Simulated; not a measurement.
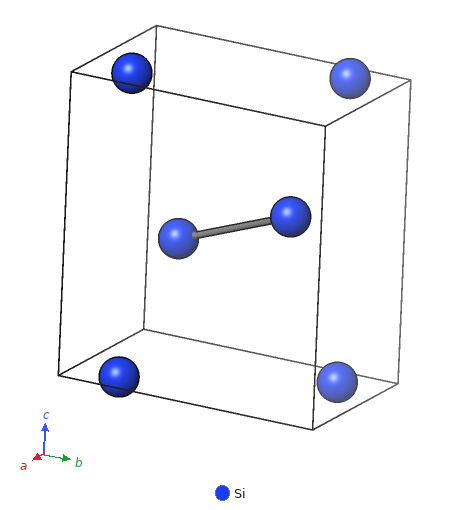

This ball-and-stick model is shown slightly off an axis. The lines enclose the simulation cell; boundary atoms appear with their images.

Full input:
```yaml
crystal:
  lattice:
    - [-3.2256809613, 3.2256809613, 1.92238566]
    - [3.2256809613, -3.2256809613, 1.92238566]
    - [3.2256809613, 3.2256809613, -1.92238566]
  atoms:
    - { symbol: Si, position: [0.17880106, 0.17880106, 0.35760212] }
    - { symbol: Si, position: [0.82119894, 0.82119894, 0.64239788] }
    - { symbol: Si, position: [0.17880106, 0.82119894, 0.0] }
    - { symbol: Si, position: [0.82119894, 0.17880106, 0.0] }
basis:
  ecutwfc: 500
kpoints:
  mp_grid: { grid: [10, 10, 10] }
hamiltonian:
  xc: r2scan
scf:
  occupations: { method: gaussian, width: 0.03 }
output:
  forces: true
  stress: true
  eigenvalues: true
```
Run as:
```sh
dft run input.yaml --threads 1 --pin off --max-ram 2560MiB --backend cpu --events-out ev --progress --plain --runs-dir out
```

The calculation used an electronic-structure code, DFT r2SCAN, scalar-relativistic, plane waves, PAW, with wavefunction cutoff 500 eV, k-point mesh 10×10×10, Gaussian smearing of 0.03 eV, no spin polarisation.

Does it come out as a metal, or with a gap?

A semiconductor at this level, with a gap of 0.11 eV on the k-mesh (the true edges may lie between mesh points, so the gap can be somewhat smaller).

Would the cell expand or shrink if it could?

The computed pressure is 6.3 GPa (compressed: it would expand). The stress isn't hydrostatic: its largest component is 8.4 GPa in size.

The structure was taken from a structure listed in the Materials Project. The cell was then strained or its atoms displaced on purpose. It was run through an electronic-structure code as a DFT input.

At this level of theory the run's own cell isn't at rest (compressed, at 6 GPa), so its distances can differ from those at equilibrium, the more so the softer the solid.

Time and hardware: the r2SCAN single point behind this (4 atoms in its input) took 6.5 s of wall time on one thread of Intel Xeon 6975P-C (Granite Rapids), with a peak memory of 0.75 GiB. The host was shared, so the time is rough. The program was a development build.
